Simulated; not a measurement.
LiBeSb: several calculations on one system

### Relaxation

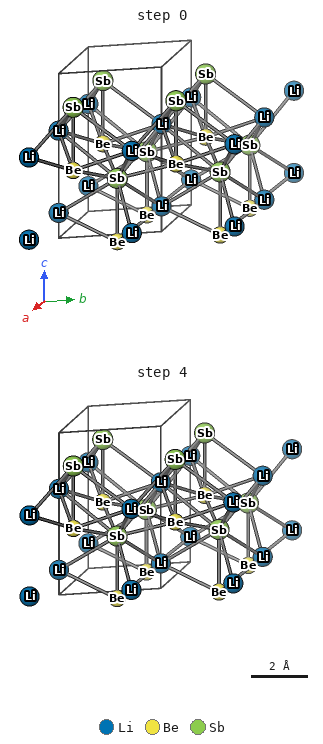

The structure of solid LiBeSb (set up in P6_3mc) before (top) and after (bottom) a relaxation, at one scale.

A ball-and-stick model of the cell of the calculation, repeated 2 × 2 × 1 with one cell outlined, seen slightly off an axis.

Case: relaxed at 30 GPa.

These are results of DFT PBE, scalar-relativistic, plane waves, PAW, not measurements.

Input
```yaml
crystal:
  lattice:
    - [3.8240565202, 0.0, 0.0]
    - [-1.9120282601, 3.311730092, 0.0]
    - [0.0, 0.0, 6.1630120464]
  atoms:
    - { symbol: Li, position: [0.0, 0.0, 0.1532970957] }
    - { symbol: Li, position: [0.0, 0.0, 0.6532970957] }
    - { symbol: Be, position: [0.3333333333, 0.6666666667, 0.006504346] }
    - { symbol: Be, position: [0.6666666667, 0.3333333333, 0.506504346] }
    - { symbol: Sb, position: [0.3333333333, 0.6666666667, 0.3901985582] }
    - { symbol: Sb, position: [0.6666666667, 0.3333333333, 0.8901985582] }
basis:
  ecutwfc: 420
kpoints:
  mp_grid: { grid: [9, 9, 6] }
hamiltonian:
  xc: pbe
scf:
  occupations: { method: gaussian, width: 0.02 }
output:
  forces: true
  stress: true
  eigenvalues: true
relax:
  adjacent_minimum: "off"
  f_tol: 0.008
  max_steps: 50
  cell: { stress_tol: 0.08, p_target: 30.0 }
```

> Summarise the run.

Over 3 accepted moves (4 points after the start) the energy rises by 70.9 meV per atom. With the target pressure of 30 GPa, the enthalpy E + pV changes by −6.6 meV per atom. Largest force component: 0.008 eV/Å at the start, 0.0021 eV/Å at the end. Pressure: 25.12 GPa at the start and 29.99 GPa at the end. The SCF was repeated once at an unchanged geometry on a basis and grid sized afresh for the cell, which shifted the energy by 0.1 meV per atom at most. The largest moves relative to the cell, 0.006 Å, are those of Be3 and Be4. Be3 goes along −c. By element the largest moves are Be 0.006 Å, Li 0.004 Å, Sb 0.001 Å. Cell: a = b 3.824 → 3.790 Å (−0.9 %), c 6.163 → 6.075 Å (−1.4 %). Volume −3.2 %. Among the contacts that change: Li1–Sb5 2.647 → 2.617 Å, Li1–Sb6 2.739 → 2.711 Å, Be3–Sb5 2.365 → 2.338 Å, Be3–Sb6 2.321 → 2.297 Å. The space group stays P6_3mc (No. 186).

### Relaxation

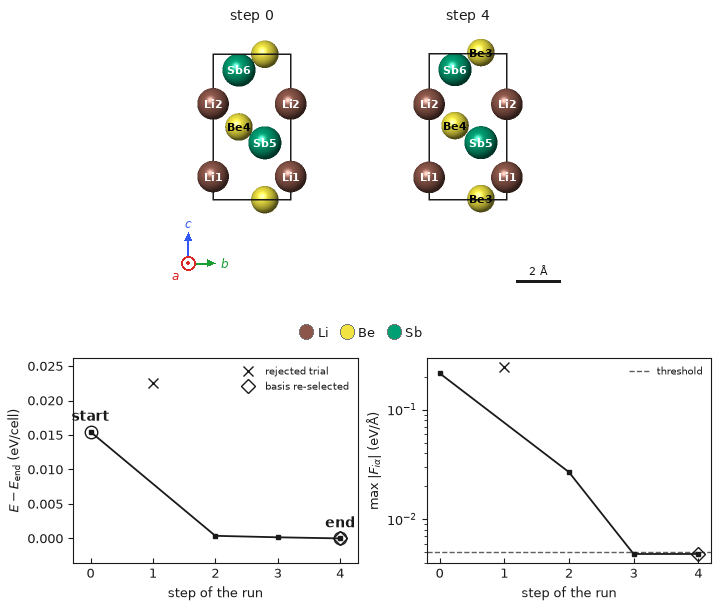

First and last geometry of a relaxation of solid LiBeSb (set up in P6_3mc), with the history of the run. A spheres-only model of the cell of the calculation, seen along the a axis.

These are results of DFT PBE, scalar-relativistic, plane waves, PAW, not measurements. Settings: plane-wave cutoff 420 eV; k-point mesh 9 × 9 × 4; occupations gaussian; smearing width 0.02 eV; no spin polarisation; cell and atoms relaxed; force threshold 0.005 eV/Å; at most 80 steps.

Q: Did the run converge, and what did it change?

A: It converged. After 2 accepted moves (4 points after the start) the energy has fallen by 15.5 meV per cell of the calculation. The largest force component goes from 0.21 to 0.0048 eV/Å. Pressure: 0.62 GPa at the start and 0.03 GPa at the end. The line search rejected the trial step at point 1 of the run, counted from 0. The SCF was repeated once at an unchanged geometry on a basis and grid sized afresh for the cell, which shifted the energy by 0.2 meV per cell of the calculation at most. The largest moves relative to the cell, 0.049 Å, are those of Be3 and Be4. Be3 goes along +c. Largest moves by element: Be 0.049 Å, Li 0.043 Å, Sb 0.006 Å. The volume changes by +1.0 %, with a = b 4.154 → 4.165 Å (+0.3 %), c 6.739 → 6.771 Å (+0.5 %). Some distances before and after: Be3–Sb5 2.635 → 2.592 Å, Li1–Sb5 2.863 → 2.893 Å, Li1–Be3 2.627 → 2.598 Å, Be3–Sb6 2.508 → 2.532 Å. The space group stays P6_3mc (No. 186). The run took of the order of 40 core-seconds on a shared host.

### A change

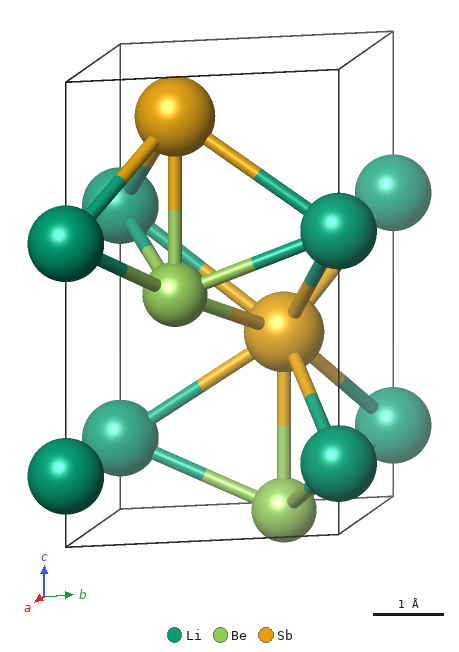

This is crystalline LiBeSb (set up in P6_3mc). The picture is a ball-and-stick view of the cell of the calculation, seen slightly off an axis.

Level of theory: DFT PBE, scalar-relativistic, plane waves, PAW. Settings: plane-wave cutoff 420 eV; k-point mesh 9 × 9 × 4; occupations gaussian; smearing width 0.02 eV; no spin polarisation.

Now this is done to it. The crystal is put under a hydrostatic pressure of 15 GPa. Cell and atoms are relaxed at that pressure.

Q: What does the calculation give for the changed structure?

A: It costs 115 meV per atom. Pressure: 0.0 GPa before, 15.0 GPa after. The volume changes by −16.9 %, with a = b 4.165 → 3.927 Å (−5.7 %), c 6.771 → 6.330 Å (−6.5 %). The largest moves relative to the cell, 0.006 Å, are those of Be atoms. Largest moves by element: Be 0.006 Å, Li 0.004 Å. Sb stays in place. Near-neighbour distances before and after: Li–Sb 2.990 → 2.813 Å, Li–Sb 2.893 → 2.718 Å, Be–Sb 2.592 → 2.429 Å, Be–Sb 2.532 → 2.384 Å. The space group stays P6_3mc (No. 186).

Drawn alike, the variant:

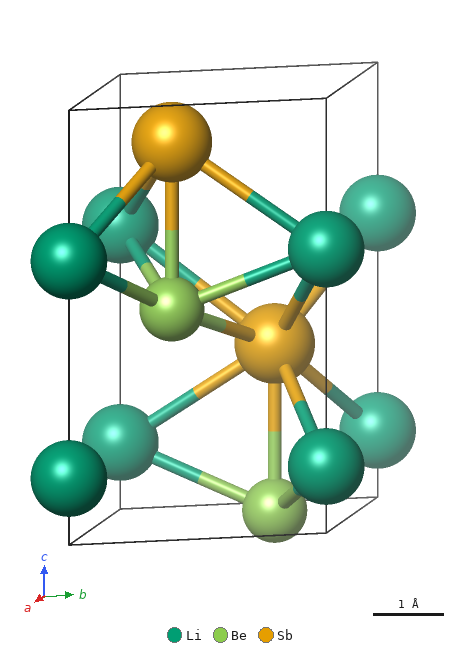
